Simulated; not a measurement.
# Ge: a changed input and its effect

System: Ge (C2, 8 atoms in the cell).
Method of run 1: DFT r2SCAN, scalar-relativistic, plane waves, PAW, no spin polarisation.

The structure derives from a Materials Project entry. Text and figures count atoms from 1; the logs count them from 0 in places.

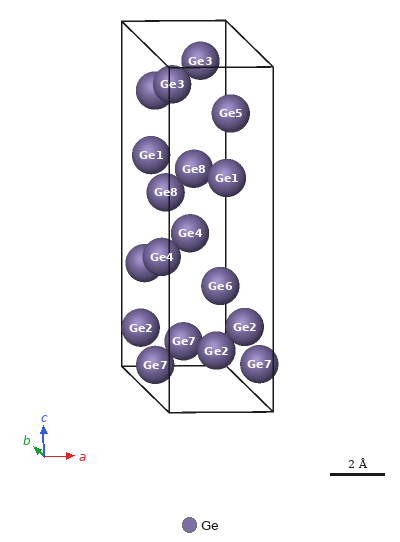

Fig. 1: The input geometry (spheres-only view of the cell 2 times as large as that of the calculation, set on its symmetry axes, seen slightly off an axis; atoms are numbered from 1 in the order of the input). An atom can appear more than once, as a periodic image.

### Input, run 1
```yaml
crystal:
  lattice:
    - [-3.9956487015, 0.0, 0.0]
    - [-1.9978243507, -3.4603332801, 0.0]
    - [-0.7991297403, 0.0, 13.2054219171]
  atoms:
    - { symbol: Ge, position: [0.5353685233, 0.6666666667, 0.656490717] }
    - { symbol: Ge, position: [0.6353685233, 0.6666666667, 0.156490717] }
    - { symbol: Ge, position: [0.1520351899, 0.3333333333, 0.906490717] }
    - { symbol: Ge, position: [0.2520351899, 0.3333333333, 0.406490717] }
    - { symbol: Ge, position: [0.4979648101, 0.6666666667, 0.843509283] }
    - { symbol: Ge, position: [0.5979648101, 0.6666666667, 0.343509283] }
    - { symbol: Ge, position: [0.3146314767, 0.3333333333, 0.093509283] }
    - { symbol: Ge, position: [0.2146314767, 0.3333333333, 0.593509283] }
basis:
  ecutwfc: 500
kpoints:
  mp_grid: { grid: [10, 10, 3] }
hamiltonian:
  xc: r2scan
scf:
  occupations: { method: gaussian, width: 0.03 }
output:
  forces: true
  stress: true
  eigenvalues: true
```

Launched with:
```bash
dft run input.yaml --threads 2 --pin off --max-ram 5120MiB --backend cpu --events-out ev --progress --plain --runs-dir out
```

Hardware: 2 threads of Intel Xeon (Granite Rapids), 32 GiB of memory available, shared host.

### Output, shortened to warnings, some set-up lines, iterations and results (run 1)
```
Basis set: ecut = 500 eV, 4663 PW (Γ), exchange–correlation on 120×120×400 points (64 copies of the dense FFT grid, shifted against one another)
Symmetry: 2 space group operations
k-points: 86 of 300 (time reversal used)
Initial density: superposition of atomic densities (neutral atoms: chi_scale 0, normalization atom), corrected by the library's trained network
[...]
SCF iter   1: F=—  HF=-34422.783074 eV  |F-HF|=—  |Δ(HF+E_count)|=         —  Δρ=6.68e-3  dr2=3.04e-2  dr2_τ=1.72e-2  ethr=1.77e-3  ⟨swp⟩=6.1  Hψ=20633  notcnv=0  defer=68
SCF iter   2: F=—  HF=-34422.818079 eV  |F-HF|=—  |Δ(HF+E_count)|=   3.50e-2  Δρ=1.79e-3  dr2=3.02e-3  dr2_τ=9.72e-5  ethr=2.71e-5  ⟨swp⟩=2.2  Hψ=12168  notcnv=0  defer=507
SCF iter   3: F=—  HF=-34422.818330 eV  |F-HF|=—  |Δ(HF+E_count)|=   2.51e-4  Δρ=1.26e-3  dr2=1.21e-3  dr2_τ=1.29e-5  ethr=2.70e-6  ⟨swp⟩=2.0  Hψ=10072  notcnv=0  defer=249
SCF iter   4: F=—  HF=-34422.818705 eV  |F-HF|=—  |Δ(HF+E_count)|=   3.75e-4  Δρ=2.50e-4  dr2=9.94e-4  dr2_τ=1.88e-6  ethr=1.08e-6  ⟨swp⟩=2.0  Hψ=6641  notcnv=0  defer=249
SCF iter   5: F=—  HF=-34422.818571 eV  |F-HF|=—  |Δ(HF+E_count)|=   1.34e-4  Δρ=6.36e-5  dr2=7.51e-6  dr2_τ=8.19e-8  ethr=8.88e-7  ⟨swp⟩=2.0  Hψ=5847  notcnv=0  defer=249
SCF iter   6: F=—  HF=-34422.818591 eV  |F-HF|=—  |Δ(HF+E_count)|=   1.97e-5  Δρ=2.32e-5  dr2=1.01e-6  dr2_τ=1.85e-8  ethr=6.71e-9  ⟨swp⟩=2.0  Hψ=10162  notcnv=0  defer=249
SCF iter   7: F=-34422.818591 eV  HF=-34422.818591 eV  |F-HF|=3.84e-8  |Δ(HF+E_count)|=   2.92e-7  Δρ=4.35e-6  dr2=5.63e-8  dr2_τ=6.37e-10  ethr=8.93e-11  ⟨swp⟩=7.1  Hψ=24536 …
SCF 1 converged in 7 iterations: F = -34422.818591 eV  dr2 = 5.63e-8
SCF converged after 7 iterations
Free energy (F): -34422.818591 eV
Harris-Foulkes:  -34422.818591 eV  (|F-HF|=3.84e-8)
Internal energy: -34422.818583 eV  (E = F + TS)
E sigma→0 (E₀):  -34422.818587 eV
Entropy (-TS):   -0.000008 eV (-0.001 meV/atom)
Fermi energy:    8.467297 eV
--- Per-component energies (eV) ---
  E_band       = -1280.886194
  E_kinetic    = 887.393233
  E_local      = -19810.477443  (includes V_loc(G=0)·N_el)
  E_nonlocal   = 3359.361657
  E_hartree    = 8699.621364
  E_xc         = -552.384160
  E_vxc        = -542.652756  (∫ρ·V_xc dr)
  E_paw        = -16272.558103  (= ΣΔE_a)
  E_vpaw       = -2604.253758  (= ΣTr[D̂ρ^β])
  E_aug_tail   = 0.000135  (compensation charges beyond the density's cutoff)
  E_vtau       = 30.490026  (kinetic-family band-sum trace: ∫τ·v_τ [+ j·A + Jᵃ·Aᵃ] dr)
  E_ewald      = -10725.089141
  E_core_change = -8.686126  (= ΣΔE_core)
  E_smearing   = -0.000008  (= −TS)
  E_closure    = -0.000000  (closes the sum)
  Σ components = -34422.818591   (vs F -34422.818591, Δ=0.00e0)
--- Forces (eV/Å), atoms counted from 1 ---
  atom   1  Ge    -0.14186581    -0.01872211    -0.04452194
  atom   2  Ge    -0.14292002    -0.05641302     0.02589541
  atom   3  Ge    -0.76092655     0.07304963     0.46929412
  atom   4  Ge    -0.01977575     0.00208350    -0.00163527
  atom   5  Ge     0.14292002    -0.05641302    -0.02589541
  atom   6  Ge     0.14186581    -0.01872211     0.04452194
  atom   7  Ge     0.76092655     0.07304963    -0.46929412
  atom   8  Ge     0.01977575     0.00208350     0.00163527
  max |Σ_I F_I| component: 4.01e-6 eV/Å
--- Stress (GPa, compression-positive) ---
       -0.441688      -0.000000       2.441705
       -0.000000       0.316327       0.000000
        2.441705       0.000000      -0.438806
  P = ⅓ Tr σ = -0.1881 GPa (-1.881 kbar)
```

The input of run 2 differs as follows (lines with − go, lines with + come):
```diff
-    - [-0.7991297403, 0.0, 13.2054219171]
+    - [-1.1986946104, 0.0, 13.2054219171]
-    - { symbol: Ge, position: [0.5353685233, 0.6666666667, 0.656490717] }
-    - { symbol: Ge, position: [0.6353685233, 0.6666666667, 0.156490717] }
-    - { symbol: Ge, position: [0.1520351899, 0.3333333333, 0.906490717] }
-    - { symbol: Ge, position: [0.2520351899, 0.3333333333, 0.406490717] }
-    - { symbol: Ge, position: [0.4979648101, 0.6666666667, 0.843509283] }
-    - { symbol: Ge, position: [0.5979648101, 0.6666666667, 0.343509283] }
-    - { symbol: Ge, position: [0.3146314767, 0.3333333333, 0.093509283] }
-    - { symbol: Ge, position: [0.2146314767, 0.3333333333, 0.593509283] }
+    - { symbol: Ge, position: [0.4697194516, 0.6666666667, 0.656490717] }
+    - { symbol: Ge, position: [0.6197194516, 0.6666666667, 0.156490717] }
+    - { symbol: Ge, position: [0.0613861182, 0.3333333333, 0.906490717] }
+    - { symbol: Ge, position: [0.2113861182, 0.3333333333, 0.406490717] }
+    - { symbol: Ge, position: [0.4136138818, 0.6666666667, 0.843509283] }
+    - { symbol: Ge, position: [0.5636138818, 0.6666666667, 0.343509283] }
+    - { symbol: Ge, position: [0.3052805484, 0.3333333333, 0.093509283] }
+    - { symbol: Ge, position: [0.1552805484, 0.3333333333, 0.593509283] }
```

How does run 2 compare with run 1?

With the same functional and potentials, run 2 lies 47.5 meV per atom higher. The gap of 0.11 eV on the mesh closes. The largest force goes from 0.897 to 1.233 eV/Å. The number of SCF iterations is the same. The plane waves at Γ go from 4663 to 4667.

### Output, shortened to warnings, some set-up lines, iterations and results (run 2)
```
Basis set: ecut = 500 eV, 4667 PW (Γ), exchange–correlation on 120×120×400 points (64 copies of the dense FFT grid, shifted against one another)
Symmetry: 2 space group operations
k-points: 86 of 300 (time reversal used)
Initial density: superposition of atomic densities (neutral atoms: chi_scale 0, normalization atom), corrected by the library's trained network
[...]
SCF iter   1: F=—  HF=-34422.405509 eV  |F-HF|=—  |Δ(HF+E_count)|=         —  Δρ=6.87e-3  dr2=4.81e-2  dr2_τ=1.66e-2  ethr=1.77e-3  ⟨swp⟩=6.1  Hψ=20589  notcnv=0  defer=67
SCF iter   2: F=—  HF=-34422.490242 eV  |F-HF|=—  |Δ(HF+E_count)|=   8.47e-2  Δρ=5.43e-3  dr2=4.21e-2  dr2_τ=4.36e-4  ethr=4.29e-5  ⟨swp⟩=3.0  Hψ=12568  notcnv=0  defer=516
SCF iter   3: F=—  HF=-34422.438309 eV  |F-HF|=—  |Δ(HF+E_count)|=   5.19e-2  Δρ=3.86e-4  dr2=3.00e-4  dr2_τ=3.70e-6  ethr=3.76e-5  ⟨swp⟩=2.6  Hψ=10751  notcnv=0  defer=258
SCF iter   4: F=—  HF=-34422.438308 eV  |F-HF|=—  |Δ(HF+E_count)|=   1.90e-6  Δρ=1.38e-4  dr2=8.97e-5  dr2_τ=1.09e-6  ethr=2.68e-7  ⟨swp⟩=4.5  Hψ=15250  notcnv=0  defer=506
SCF iter   5: F=—  HF=-34422.438299 eV  |F-HF|=—  |Δ(HF+E_count)|=   8.53e-6  Δρ=3.27e-5  dr2=8.99e-6  dr2_τ=7.39e-8  ethr=8.01e-8  ⟨swp⟩=2.9  Hψ=11460  notcnv=0  defer=507
SCF iter   6: F=—  HF=-34422.438297 eV  |F-HF|=—  |Δ(HF+E_count)|=   1.65e-6  Δρ=8.12e-6  dr2=1.97e-7  dr2_τ=6.07e-9  ethr=8.03e-9  ⟨swp⟩=2.0  Hψ=6380  notcnv=0  defer=507
SCF iter   7: F=-34422.438298 eV  HF=-34422.438297 eV  |F-HF|=9.01e-9  |Δ(HF+E_count)|=   9.66e-8  Δρ=3.00e-6  dr2=2.66e-8  dr2_τ=4.23e-10  ethr=8.93e-11  ⟨swp⟩=10.0  …
SCF 1 converged in 7 iterations: F = -34422.438298 eV  dr2 = 2.66e-8
SCF converged after 7 iterations
Free energy (F): -34422.438298 eV
Harris-Foulkes:  -34422.438297 eV  (|F-HF|=9.01e-9)
Internal energy: -34422.437919 eV  (E = F + TS)
E sigma→0 (E₀):  -34422.438108 eV
Entropy (-TS):   -0.000378 eV (-0.047 meV/atom)
Fermi energy:    8.352039 eV
--- Per-component energies (eV) ---
  E_band       = -1281.067006
  E_kinetic    = 886.866900
  E_local      = -19774.726675  (includes V_loc(G=0)·N_el)
  E_nonlocal   = 3358.307332
  E_hartree    = 8681.192799
  E_xc         = -552.123611
  E_vxc        = -542.321347  (∫ρ·V_xc dr)
  E_paw        = -16271.391740  (= ΣΔE_a)
  E_vpaw       = -2602.092519  (= ΣTr[D̂ρ^β])
  E_aug_tail   = 0.000136  (compensation charges beyond the density's cutoff)
  E_vtau       = 30.517317  (kinetic-family band-sum trace: ∫τ·v_τ [+ j·A + Jᵃ·Aᵃ] dr)
  E_ewald      = -10741.876934
  E_core_change = -8.686126  (= ΣΔE_core)
  E_smearing   = -0.000378  (= −TS)
  E_closure    = 0.000000  (closes the sum)
  Σ components = -34422.438298   (vs F -34422.438298, Δ=0.00e0)
--- Forces (eV/Å), atoms counted from 1 ---
  atom   1  Ge    -0.15926412    -0.03946751    -0.11661675
  atom   2  Ge    -0.14353863    -0.10073993     0.04741432
  atom   3  Ge    -1.04213432     0.13781581     0.64369281
  atom   4  Ge    -0.01419763     0.00238867    -0.01156061
  atom   5  Ge     0.14353863    -0.10073993    -0.04741432
  atom   6  Ge     0.15926412    -0.03946751     0.11661675
  atom   7  Ge     1.04213432     0.13781581    -0.64369281
  atom   8  Ge     0.01419763     0.00238867     0.01156061
  max |Σ_I F_I| component: 5.92e-6 eV/Å
--- Stress (GPa, compression-positive) ---
       -1.041691      -0.000000       3.289600
       -0.000000       0.581317       0.000000
        3.289600       0.000000      -0.006311
  P = ⅓ Tr σ = -0.1556 GPa (-1.556 kbar)
```

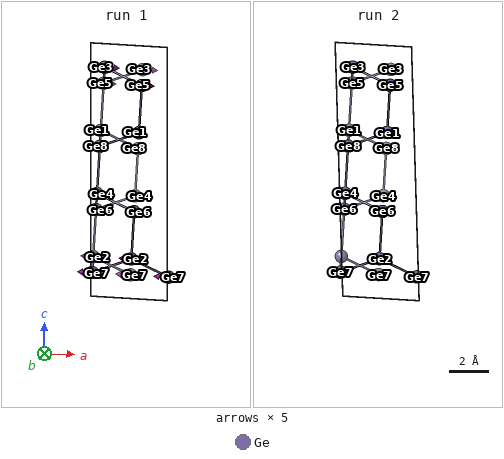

Fig. 2: The two input geometries at one scale (ball-and-stick view of the cell 2 times as large as that of the calculation, set on its symmetry axes, along the b axis). The pink arrows on the first give the shifts of the atoms relative to the cell, with their mean removed, magnified 5 times. The largest moves relative to the cell, 0.16 Å, are those of Ge3 and Ge7. (The mean shift of all atoms is removed.) The drawn cell changes at constant volume: a stays at 3.996 Å, b stays at 6.921 Å, c 13.230 → 13.260 Å (+0.2 %), β 93.5° → 95.2°. Among the contacts that change: Ge3–Ge7 2.596 → 2.745 Å.

### The two runs side by side

```csv
quantity,run 1,run 2
outcome,converged,converged
free energy per atom (eV),−4302.8523,−4302.8048
gap on the mesh (eV),0.11,0.00
pressure (GPa),−0.19,−0.16
largest force (eV/Å),0.897,1.233
SCF iterations,7,7
irreducible k-points,86,86
plane waves at Γ,4663,4667
wall time (shared host),34 s,38 s
```
